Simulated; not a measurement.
**GaSe: geometry relaxation (part 1 of 2)**

The run: geometry relaxation of GaSe (4 atoms in the cell). Method and program: DFT PBE+D3(BJ), scalar-relativistic, plane waves, PAW, no spin polarisation.

The structure derives from a Materials Project entry.

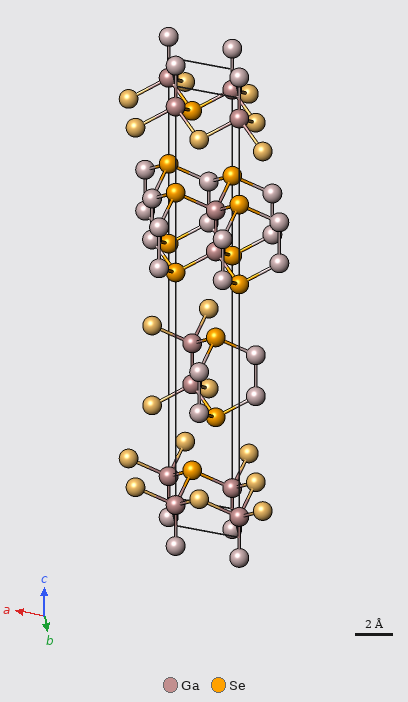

Fig. 1: The structure as given in the input (ball-and-stick view of the cell 3 times as large as that of the calculation, set on its symmetry axes, seen at an oblique angle; neighbours outside the cell are drawn fainter). An atom can appear more than once, as a periodic image.

The input:
```yaml
crystal:
  lattice:
    - [1.8870902652, 1.0895120726, 8.7046986292]
    - [-1.8870902652, 1.0895120726, 8.7046986292]
    - [0.0, -2.1790241452, 8.7046986292]
  atoms:
    - { symbol: Ga, position: [0.95318656, 0.95318656, 0.95318656] }
    - { symbol: Ga, position: [0.04646048, 0.04646048, 0.04646048] }
    - { symbol: Se, position: [0.24232763, 0.24232763, 0.24232763] }
    - { symbol: Se, position: [0.42402533, 0.42402533, 0.42402533] }
basis:
  ecutwfc: 420
kpoints:
  mp_grid: { grid: [12, 12, 12] }
hamiltonian:
  xc: pbe
  dispersion: d3bj
scf:
  occupations: { method: gaussian, width: 0.02 }
output:
  forces: true
  stress: true
  eigenvalues: true
  write_density: true
  write_potential: true
  elf: true
  volumetric_format: npy
relax:
  adjacent_minimum: "off"
  f_tol: 0.005
  max_steps: 80
  cell: { stress_tol: 0.05 }
```

Machine: 2 threads of Arm Neoverse V2, 24 GiB of memory available, shared host.

Launch command:
```bash
dft run input.yaml --threads 2 --pin off --max-ram 5120MiB --backend cpu --events-out ev --progress --plain --runs-dir out
```

The program's output:
```
basis.fft_grid_basis auto: the FFT boxes are laid along the combinations [[1, -1, 0], [0, 1, 0], [0, -1, 1]] of the cell's own vectors, 3.774, 8.973 and 3.774 Å long. The dense box has 27×60×27 points. Along the cell's own vectors, as sized, it would have 60×60×60, 4.94 times as many. Of the 6 symmetry operations that the crystal satisfies within crystal.symmetry.tolerance (time reversal apart; of a slab, those that keep its plane) the dense box along the cell's own vectors carries 6, and the one as laid loses 4 of those. basis.fft_grid_basis: typed keeps the cell's own vectors: state it where this run's energies or levels are differenced outside the engine with another run's, or held beside a run that keeps those vectors. Those combinations have planes normal to reciprocal vector 3, as the cell's own vectors have. Each planar average written beside output.write_density, output.write_potential has a row for each plane of the box: 27. The volumetric files lie along those combinations, not along the cell's own vectors: a cube or XSF file states them, and fields.json those of NumPy files.
Engine: dft, aarch64-unknown-linux-gnu
Pseudopotentials: kind: paw
Pseudopotential: Ga, paw, valence charge 13, recommended cutoff 420 eV (normal), Ga.paw
Pseudopotential: Se, paw, valence charge 16, recommended cutoff 420 eV (normal), Se.paw
Functional definition: PBE
  parameter kappa = 0.804
  parameter beta = 0.06672455060314922
  exchange = pbe_x(kappa = kappa, mu = beta*pi^2/3)
  correlation = pbe_c(beta = beta)
Crystal: 4 atoms, lattice volume = 107.382 Å³
Basis set: ecut = 420 eV, 2111 PW (Γ), FFT grids on a1−a2, a2, −a2+a3, exchange–correlation on 54×120×54 points (8 copies of the dense FFT grid, shifted against one another)
Bands: 35, of which v1, the nominal top of the filled ones, is band 29 counted from 1 (28 counted from 0)
Symmetry: 6 space group operations
Space group: R3m (ITA 160), of the structure as read, at distance tolerance 4.8e-5 Å
k-points: 189 of 1728 (time reversal used)
Non-local potential: Ga, projectors of the file, l = 0: 2, l = 1: 2, l = 2: 3, l = 3: 1
Non-local potential: Se, projectors of the file, l = 0: 2, l = 1: 2, l = 2: 3, l = 3: 1
PAW form: soft (Blöchl's): semilocal exchange-correlation on the pseudo side does not see the compensation charge
PAW one-centre angular grid: Ga, 590 points (default); XC on 64 Gauss nodes
PAW one-centre angular grid: Se, 590 points (default); XC on 64 Gauss nodes
Initial density: superposition of atomic densities (neutral atoms: chi_scale 0, normalization atom), corrected by the library's trained network
Initial wavefunctions: pseudopotential atomic-orbital guess
Functional: x = pbe(κ = 0.804, μ = 0.2195149727645171), c = pbe(β = 0.06672455060314922)
SCF iter   1: F=—  HF=-18507.612853 eV  |F-HF|=—  |Δ(HF+E_count)|=         —  Δρ=1.75e-3  dr2=2.58e-3  ethr=1.77e-3  ⟨swp⟩=6.2  Hψ=25253  notcnv=0  defer=2
preconditioner: auto → Resta (q_TF=auto, 2.462 Å⁻¹)  ε∞=3.3  [insulator: Δε(μ)=1.341 eV  Ē_g=14.590 eV  σ=0.020 eV  W_gap=1.00  n_scr=30 (ndim 8)  ℏωp=22.1 eV  f_vac=0.184  D(μ)=0.00/eV (n_scr^D=0)  ε∞_Penn≈3.3]
SCF iter   2: F=—  HF=-18507.611260 eV  |F-HF|=—  |Δ(HF+E_count)|=   1.59e-3  Δρ=1.00e-3  dr2=8.24e-4  ethr=4.44e-6  ⟨swp⟩=2.2  Hψ=14316  notcnv=0  defer=189
SCF iter   3: F=—  HF=-18507.611228 eV  |F-HF|=—  |Δ(HF+E_count)|=   3.22e-5  Δρ=4.16e-4  dr2=1.49e-4  ethr=1.42e-6  ⟨swp⟩=2.0  Hψ=10439  notcnv=0  defer=189
SCF iter   4: F=—  HF=-18507.611261 eV  |F-HF|=—  |Δ(HF+E_count)|=   3.35e-5  Δρ=1.36e-4  dr2=1.25e-5  ethr=2.57e-7  ⟨swp⟩=2.0  Hψ=9991  notcnv=0  defer=189
SCF iter   5: F=—  HF=-18507.611288 eV  |F-HF|=—  |Δ(HF+E_count)|=   2.65e-5  Δρ=4.74e-5  dr2=2.73e-6  ethr=2.15e-8  ⟨swp⟩=2.0  Hψ=11881  notcnv=0  defer=189
SCF iter   6: F=—  HF=-18507.611290 eV  |F-HF|=—  |Δ(HF+E_count)|=   2.16e-6  Δρ=1.52e-5  dr2=4.47e-7  ethr=4.70e-9  ⟨swp⟩=2.0  Hψ=9991  notcnv=0  defer=189
SCF iter   7: F=-18507.611291 eV  HF=-18507.611291 eV  |F-HF|=2.89e-8  |Δ(HF+E_count)|=   3.87e-7  Δρ=3.71e-6  dr2=1.59e-8  ethr=1.72e-10  ⟨swp⟩=12.4  Hψ=56345  notcnv=0
SCF 1 converged in 7 iterations: F = -18507.611291 eV  dr2 = 1.59e-8
  Residual-converged pass: ⟨swp⟩=1.0  Hψ=7375  notcnv=0  max |occ|·‖R‖ = 7.0e-9 eV (tolerance 1.0e-8 eV)  dr2=1.59e-8  dr2_onsite=9.63e-9  max |Δocc| = 0.0e0
  greatest PAW one-centre occupation: 1.000 electrons in one spin orbital (limit 2), on the Se atom at site 2 (counted from 0), in its partial waves of l = 2
relax step   1: F+E_penalty+E_count = -18507.61129053 eV  Δ(F+E_penalty+E_count) = +0.000e0 eV  max|allowed force component| = 2.669e-1 eV/Å  Δτ_max = 0.0000 Å  P = +0.213 GPa  Ω = 107.382 Å³  (7 SCF iters, dr2 threshold 1.00e-7 eV, accepted)
Crystal: 4 atoms, lattice volume = 101.535 Å³
Basis set: ecut = 420 eV, 1985 PW (Γ), FFT grids on a1−a2, a2, −a2+a3, exchange–correlation on 54×120×54 points (8 copies of the dense FFT grid, shifted against one another)
Initial density: handed on by an earlier stage of this run
Initial wavefunctions: those handed on with the density
iter 1 solved again at ethr=4.02e-4 eV; its pass at ethr=3.10e-3 eV (dr2=2.33e-1 eV) is discarded
SCF iter   1: F=—  HF=-18507.707703 eV  |F-HF|=—  |Δ(HF+E_count)|=         —  Δρ=1.26e-2  dr2=2.35e-1  ethr=4.02e-4  ⟨swp⟩=1.0  Hψ=32566  notcnv=0
preconditioner: auto → Resta (q_TF=auto, 2.485 Å⁻¹)  ε∞=3.4  [insulator: Δε(μ)=1.270 eV  Ē_g=14.671 eV  σ=0.020 eV  W_gap=1.00  n_scr=30 (ndim 8)  ℏωp=22.7 eV  f_vac=0.124  D(μ)=0.00/eV (n_scr^D=0)  ε∞_Penn≈3.4]
SCF iter   2: F=—  HF=-18507.653462 eV  |F-HF|=—  |Δ(HF+E_count)|=   5.42e-2  Δρ=5.73e-3  dr2=2.13e-2  ethr=4.02e-4  ⟨swp⟩=3.0  Hψ=9363  notcnv=0
SCF iter   3: F=—  HF=-18507.648838 eV  |F-HF|=—  |Δ(HF+E_count)|=   4.62e-3  Δρ=2.10e-3  dr2=3.43e-3  ethr=3.67e-5  ⟨swp⟩=3.0  Hψ=13994  notcnv=0
SCF iter   4: F=—  HF=-18507.649063 eV  |F-HF|=—  |Δ(HF+E_count)|=   2.25e-4  Δρ=7.09e-4  dr2=5.21e-4  ethr=5.91e-6  ⟨swp⟩=2.0  Hψ=13232  notcnv=0
SCF iter   5: F=—  HF=-18507.649194 eV  |F-HF|=—  |Δ(HF+E_count)|=   1.32e-4  Δρ=2.84e-4  dr2=1.04e-4  ethr=8.99e-7  ⟨swp⟩=2.0  Hψ=10858  notcnv=0
SCF iter   6: F=—  HF=-18507.649239 eV  |F-HF|=—  |Δ(HF+E_count)|=   4.47e-5  Δρ=9.74e-5  dr2=1.32e-5  ethr=1.80e-7  ⟨swp⟩=2.0  Hψ=10250  notcnv=0
SCF iter   7: F=—  HF=-18507.649247 eV  |F-HF|=—  |Δ(HF+E_count)|=   8.16e-6  Δρ=4.60e-5  dr2=3.12e-6  ethr=2.28e-8  ⟨swp⟩=2.0  Hψ=12096  notcnv=0
SCF iter   8: F=-18507.649255 eV  HF=-18507.649255 eV  |F-HF|=2.85e-7  |Δ(HF+E_count)|=   7.33e-6  Δρ=8.01e-6  dr2=7.32e-8  ethr=6.90e-10  ⟨swp⟩=8.2  Hψ=50918  notcnv=0
SCF 2 converged in 8 iterations: F = -18507.649255 eV  dr2 = 7.32e-8
relax step   2: F+E_penalty+E_count = -18507.64925483 eV  Δ(F+E_penalty+E_count) = -3.796e-2 eV  max|allowed force component| = 1.541e-1 eV/Å  Δτ_max = 0.1621 Å  P = -0.299 GPa  Ω = 101.535 Å³  energy of the carried Pulay correction = +9.872e-4 eV  (8 SCF iters, dr2 threshold 4.00e-7 eV, accepted)
Crystal: 4 atoms, lattice volume = 97.586 Å³
Basis set: ecut = 420 eV, 1929 PW (Γ), FFT grids on a1−a2, a2, −a2+a3, exchange–correlation on 54×120×54 points (8 copies of the dense FFT grid, shifted against one another)
iter 1 solved again at ethr=1.31e-4 eV; its pass at ethr=3.10e-3 eV (dr2=7.58e-2 eV) is discarded
SCF iter   1: F=—  HF=-18507.691093 eV  |F-HF|=—  |Δ(HF+E_count)|=         —  Δρ=1.01e-2  dr2=7.60e-2  ethr=1.31e-4  ⟨swp⟩=2.0  Hψ=42898  notcnv=0
preconditioner: auto → Resta (q_TF=auto, 2.502 Å⁻¹)  ε∞=3.5  [insulator: Δε(μ)=0.939 eV  Ē_g=14.656 eV  σ=0.020 eV  W_gap=1.00  n_scr=30 (ndim 8)  ℏωp=23.2 eV  f_vac=0.078  D(μ)=0.00/eV (n_scr^D=0)  ε∞_Penn≈3.5]
SCF iter   2: F=—  HF=-18507.673791 eV  |F-HF|=—  |Δ(HF+E_count)|=   1.73e-2  Δρ=4.97e-3  dr2=9.75e-3  ethr=1.31e-4  ⟨swp⟩=3.2  Hψ=10417  notcnv=0
SCF iter   3: F=—  HF=-18507.673201 eV  |F-HF|=—  |Δ(HF+E_count)|=   5.90e-4  Δρ=1.23e-3  dr2=9.04e-4  ethr=1.68e-5  ⟨swp⟩=3.1  Hψ=14356  notcnv=0
SCF iter   4: F=—  HF=-18507.673555 eV  |F-HF|=—  |Δ(HF+E_count)|=   3.54e-4  Δρ=5.11e-4  dr2=1.91e-4  ethr=1.56e-6  ⟨swp⟩=3.0  Hψ=13475  notcnv=0
SCF iter   5: F=—  HF=-18507.673701 eV  |F-HF|=—  |Δ(HF+E_count)|=   1.45e-4  Δρ=1.94e-4  dr2=3.12e-5  ethr=3.30e-7  ⟨swp⟩=2.0  Hψ=10206  notcnv=0
SCF iter   6: F=—  HF=-18507.673698 eV  |F-HF|=—  |Δ(HF+E_count)|=   3.28e-6  Δρ=4.99e-5  dr2=4.44e-6  ethr=5.38e-8  ⟨swp⟩=2.0  Hψ=10206  notcnv=0
SCF iter   7: F=—  HF=-18507.673704 eV  |F-HF|=—  |Δ(HF+E_count)|=   6.42e-6  Δρ=2.29e-5  dr2=9.07e-7  ethr=7.65e-9  ⟨swp⟩=2.0  Hψ=12096  notcnv=0
SCF iter   8: F=-18507.673706 eV  HF=-18507.673706 eV  |F-HF|=1.14e-7  |Δ(HF+E_count)|=   1.90e-6  Δρ=5.51e-6  dr2=3.58e-8  ethr=6.90e-10  ⟨swp⟩=12.9  Hψ=69812  notcnv=0
SCF 3 converged in 8 iterations: F = -18507.673706 eV  dr2 = 3.58e-8
relax step   3: F+E_penalty+E_count = -18507.67370596 eV  Δ(F+E_penalty+E_count) = -2.445e-2 eV  max|allowed force component| = 1.700e-1 eV/Å  Δτ_max = 0.1076 Å  P = -0.159 GPa  Ω = 97.586 Å³  energy of the carried Pulay correction = +1.686e-3 eV  (8 SCF iters, dr2 threshold 4.00e-7 eV, accepted)
Crystal: 4 atoms, lattice volume = 99.466 Å³
Basis set: ecut = 420 eV, 1953 PW (Γ), FFT grids on a1−a2, a2, −a2+a3, exchange–correlation on 54×120×54 points (8 copies of the dense FFT grid, shifted against one another)
iter 1 solved again at ethr=5.75e-5 eV; its pass at ethr=3.10e-3 eV (dr2=3.33e-2 eV) is discarded
SCF iter   1: F=—  HF=-18507.679332 eV  |F-HF|=—  |Δ(HF+E_count)|=         —  Δρ=3.65e-3  dr2=3.34e-2  ethr=5.75e-5  ⟨swp⟩=2.0  Hψ=41132  notcnv=0
preconditioner: auto → Resta (q_TF=auto, 2.494 Å⁻¹)  ε∞=3.5  [insulator: Δε(μ)=0.663 eV  Ē_g=14.546 eV  σ=0.020 eV  W_gap=1.00  n_scr=30 (ndim 8)  ℏωp=23.0 eV  f_vac=0.101  D(μ)=0.00/eV (n_scr^D=0)  ε∞_Penn≈3.5]
SCF iter   2: F=—  HF=-18507.671528 eV  |F-HF|=—  |Δ(HF+E_count)|=   7.80e-3  Δρ=1.69e-3  dr2=3.59e-3  ethr=5.75e-5  ⟨swp⟩=3.2  Hψ=9759  notcnv=0
SCF iter   3: F=—  HF=-18507.670876 eV  |F-HF|=—  |Δ(HF+E_count)|=   6.52e-4  Δρ=5.62e-4  dr2=3.87e-4  ethr=6.18e-6  ⟨swp⟩=2.3  Hψ=13058  notcnv=0
SCF iter   4: F=—  HF=-18507.670889 eV  |F-HF|=—  |Δ(HF+E_count)|=   1.30e-5  Δρ=2.30e-4  dr2=7.44e-5  ethr=6.67e-7  ⟨swp⟩=2.0  Hψ=11598  notcnv=0
SCF iter   5: F=—  HF=-18507.670897 eV  |F-HF|=—  |Δ(HF+E_count)|=   8.04e-6  Δρ=9.89e-5  dr2=1.15e-5  ethr=1.28e-7  ⟨swp⟩=2.2  Hψ=11034  notcnv=0
SCF iter   6: F=—  HF=-18507.670893 eV  |F-HF|=—  |Δ(HF+E_count)|=   3.68e-6  Δρ=3.64e-5  dr2=1.51e-6  ethr=1.98e-8  ⟨swp⟩=2.2  Hψ=10610  notcnv=0
SCF iter   7: F=-18507.670896 eV  HF=-18507.670895 eV  |F-HF|=2.86e-7  |Δ(HF+E_count)|=   2.16e-6  Δρ=1.24e-5  dr2=1.77e-7  ethr=6.90e-10  ⟨swp⟩=14.5  Hψ=72679  notcnv=0
SCF 4 converged in 7 iterations: F = -18507.670896 eV  dr2 = 1.77e-7
relax step   4: F+E_penalty+E_count = -18507.67089569 eV  Δ(F+E_penalty+E_count) = +2.810e-3 eV  max|allowed force component| = 1.194e-1 eV/Å  Δτ_max = 0.0443 Å  P = -0.344 GPa  Ω = 99.466 Å³  energy of the carried Pulay correction = +1.350e-3 eV  (7 SCF iters, dr2 threshold 4.00e-7 eV, rejected (line search))
Crystal: 4 atoms, lattice volume = 97.898 Å³
iter 1 solved again at ethr=2.84e-5 eV; its pass at ethr=3.10e-3 eV (dr2=1.65e-2 eV) is discarded
SCF iter   1: F=—  HF=-18507.683662 eV  |F-HF|=—  |Δ(HF+E_count)|=         —  Δρ=2.47e-3  dr2=1.71e-2  ethr=2.84e-5  ⟨swp⟩=2.3  Hψ=39322  notcnv=0
preconditioner: auto → Resta (q_TF=auto, 2.500 Å⁻¹)  ε∞=3.5  [insulator: Δε(μ)=0.791 eV  Ē_g=14.618 eV  σ=0.020 eV  W_gap=1.00  n_scr=30 (ndim 8)  ℏωp=23.1 eV  f_vac=0.084  D(μ)=0.00/eV (n_scr^D=0)  ε∞_Penn≈3.5]
SCF iter   2: F=—  HF=-18507.679833 eV  |F-HF|=—  |Δ(HF+E_count)|=   3.83e-3  Δρ=1.08e-3  dr2=1.39e-3  ethr=2.84e-5  ⟨swp⟩=3.0  Hψ=9672  notcnv=0
SCF iter   3: F=—  HF=-18507.679554 eV  |F-HF|=—  |Δ(HF+E_count)|=   2.79e-4  Δρ=4.11e-4  dr2=1.94e-4  ethr=2.39e-6  ⟨swp⟩=2.0  Hψ=12837  notcnv=0
SCF iter   4: F=—  HF=-18507.679555 eV  |F-HF|=—  |Δ(HF+E_count)|=   9.08e-7  Δρ=1.77e-4  dr2=3.80e-5  ethr=3.34e-7  ⟨swp⟩=2.0  Hψ=11270  notcnv=0
SCF iter   5: F=—  HF=-18507.679562 eV  |F-HF|=—  |Δ(HF+E_count)|=   7.05e-6  Δρ=6.40e-5  dr2=5.89e-6  ethr=6.54e-8  ⟨swp⟩=2.4  Hψ=11467  notcnv=0
SCF iter   6: F=—  HF=-18507.679564 eV  |F-HF|=—  |Δ(HF+E_count)|=   1.85e-6  Δρ=2.22e-5  dr2=5.89e-7  ethr=1.02e-8  ⟨swp⟩=2.0  Hψ=10206  notcnv=0
SCF iter   7: F=—  HF=-18507.679564 eV  |F-HF|=—  |Δ(HF+E_count)|=   3.18e-8  Δρ=9.84e-6  dr2=1.04e-7  ethr=1.02e-9  ⟨swp⟩=2.0  Hψ=12096  notcnv=0
SCF iter   8: F=—  HF=-18507.679564 eV  |F-HF|=—  |Δ(HF+E_count)|=   2.43e-7  Δρ=3.08e-6  dr2=7.95e-9  ethr=1.79e-10  ⟨swp⟩=2.0  Hψ=12096  notcnv=0
SCF iter   9: F=—  HF=-18507.679564 eV  |F-HF|=—  |Δ(HF+E_count)|=   1.73e-8  Δρ=7.91e-7  dr2=6.81e-10  ethr=1.37e-11  ⟨swp⟩=2.0  Hψ=11340  notcnv=0
SCF iter  10: F=—  HF=-18507.679564 eV  |F-HF|=—  |Δ(HF+E_count)|=   1.00e-9  Δρ=2.69e-7  dr2=6.86e-11  ethr=1.17e-12  ⟨swp⟩=2.0  Hψ=12096  notcnv=0
SCF iter  11: F=—  HF=-18507.679564 eV  |F-HF|=—  |Δ(HF+E_count)|=  6.91e-11  Δρ=2.21e-7  dr2=4.13e-11  ethr=1.00e-12  ⟨swp⟩=7.4  Hψ=40638  notcnv=0
SCF iter  12: F=-18507.679564 eV  HF=-18507.679564 eV  |F-HF|=3.64e-12  |Δ(HF+E_count)|=  2.18e-11  Δρ=4.13e-8  dr2=1.75e-12  ethr=1.00e-12  ⟨swp⟩=7.0  Hψ=38263  notcnv=0
SCF 5 converged in 12 iterations: F = -18507.679564 eV  dr2 = 1.75e-12
relax step   5: F+E_penalty+E_count = -18507.67956409 eV  Δ(F+E_penalty+E_count) = -5.858e-3 eV  max|allowed force component| = 1.991e-2 eV/Å  Δτ_max = 0.0125 Å  P = -0.063 GPa  Ω = 97.898 Å³  energy of the carried Pulay correction = +1.630e-3 eV  (12 SCF iters, accepted)
Crystal: 4 atoms, lattice volume = 97.794 Å³
iter 1 solved again at ethr=3.54e-8 eV; its pass at ethr=3.10e-3 eV (dr2=2.05e-5 eV) is discarded
SCF iter   1: F=—  HF=-18507.679647 eV  |F-HF|=—  |Δ(HF+E_count)|=         —  Δρ=1.92e-4  dr2=1.99e-5  ethr=3.54e-8  ⟨swp⟩=3.0  Hψ=37073  notcnv=0
preconditioner: auto → Resta (q_TF=auto, 2.501 Å⁻¹)  ε∞=3.5  [insulator: Δε(μ)=0.813 eV  Ē_g=14.601 eV  σ=0.020 eV  W_gap=1.00  n_scr=30 (ndim 8)  ℏωp=23.1 eV  f_vac=0.086  D(μ)=0.00/eV (n_scr^D=0)  ε∞_Penn≈3.5]
SCF iter   2: F=—  HF=-18507.679648 eV  |F-HF|=—  |Δ(HF+E_count)|=   1.43e-6  Δρ=1.00e-4  dr2=5.80e-6  ethr=3.42e-8  ⟨swp⟩=1.9  Hψ=9952  notcnv=0
SCF iter   3: F=—  HF=-18507.679647 eV  |F-HF|=—  |Δ(HF+E_count)|=   1.10e-6  Δρ=1.96e-5  dr2=5.42e-7  ethr=1.00e-8  ⟨swp⟩=2.0  Hψ=10206  notcnv=0
SCF iter   4: F=—  HF=-18507.679647 eV  |F-HF|=—  |Δ(HF+E_count)|=   2.65e-7  Δρ=9.18e-6  dr2=8.43e-8  ethr=9.35e-10  ⟨swp⟩=3.0  Hψ=14097  notcnv=0
SCF iter   5: F=-18507.679647 eV  HF=-18507.679647 eV  |F-HF|=2.86e-9  |Δ(HF+E_count)|=   1.35e-8  Δρ=2.00e-6  dr2=6.90e-9  ethr=5.43e-11  ⟨swp⟩=9.8  Hψ=50596  notcnv=0
SCF 6 converged in 5 iterations: F = -18507.679647 eV  dr2 = 6.90e-9
relax step   6: F+E_penalty+E_count = -18507.67964679 eV  Δ(F+E_penalty+E_count) = -8.271e-5 eV  max|allowed force component| = 5.907e-3 eV/Å  Δτ_max = 0.0015 Å  P = +0.022 GPa  Ω = 97.794 Å³  energy of the carried Pulay correction = +1.648e-3 eV  (5 SCF iters, dr2 threshold 3.15e-8 eV, accepted)
Crystal: 4 atoms, lattice volume = 97.792 Å³
iter 1 solved again at ethr=8.96e-9 eV; its pass at ethr=3.10e-3 eV (dr2=5.20e-6 eV) is discarded
SCF iter   1: F=—  HF=-18507.679648 eV  |F-HF|=—  |Δ(HF+E_count)|=         —  Δρ=8.85e-5  dr2=4.75e-6  ethr=8.96e-9  ⟨swp⟩=2.3  Hψ=31942  notcnv=0
preconditioner: auto → Resta (q_TF=auto, 2.501 Å⁻¹)  ε∞=3.5  [insulator: Δε(μ)=0.808 eV  Ē_g=14.599 eV  σ=0.020 eV  W_gap=1.00  n_scr=30 (ndim 8)  ℏωp=23.1 eV  f_vac=0.086  D(μ)=0.00/eV (n_scr^D=0)  ε∞_Penn≈3.5]
SCF iter   2: F=—  HF=-18507.679653 eV  |F-HF|=—  |Δ(HF+E_count)|=   4.37e-6  Δρ=4.25e-5  dr2=9.72e-7  ethr=8.18e-9  ⟨swp⟩=2.2  Hψ=8476  notcnv=0
SCF iter   3: F=—  HF=-18507.679652 eV  |F-HF|=—  |Δ(HF+E_count)|=   9.56e-8  Δρ=7.37e-6  dr2=5.89e-8  ethr=1.68e-9  ⟨swp⟩=2.0  Hψ=11881  notcnv=0
SCF iter   4: F=—  HF=-18507.679652 eV  |F-HF|=—  |Δ(HF+E_count)|=   5.57e-9  Δρ=3.91e-6  dr2=1.21e-8  ethr=1.02e-10  ⟨swp⟩=2.7  Hψ=12945  notcnv=0
SCF iter   5: F=—  HF=-18507.679653 eV  |F-HF|=—  |Δ(HF+E_count)|=   7.67e-9  Δρ=1.60e-6  dr2=2.23e-9  ethr=2.09e-11  ⟨swp⟩=2.0  Hψ=10206  notcnv=0
SCF iter   6: F=-18507.679653 eV  HF=-18507.679653 eV  |F-HF|=2.36e-10  |Δ(HF+E_count)|=  5.82e-11  Δρ=4.64e-7  dr2=3.44e-10  ethr=3.76e-12  ⟨swp⟩=8.0  Hψ=43831  notcnv=0
SCF 7 converged in 6 iterations: F = -18507.679653 eV  dr2 = 3.44e-10
```
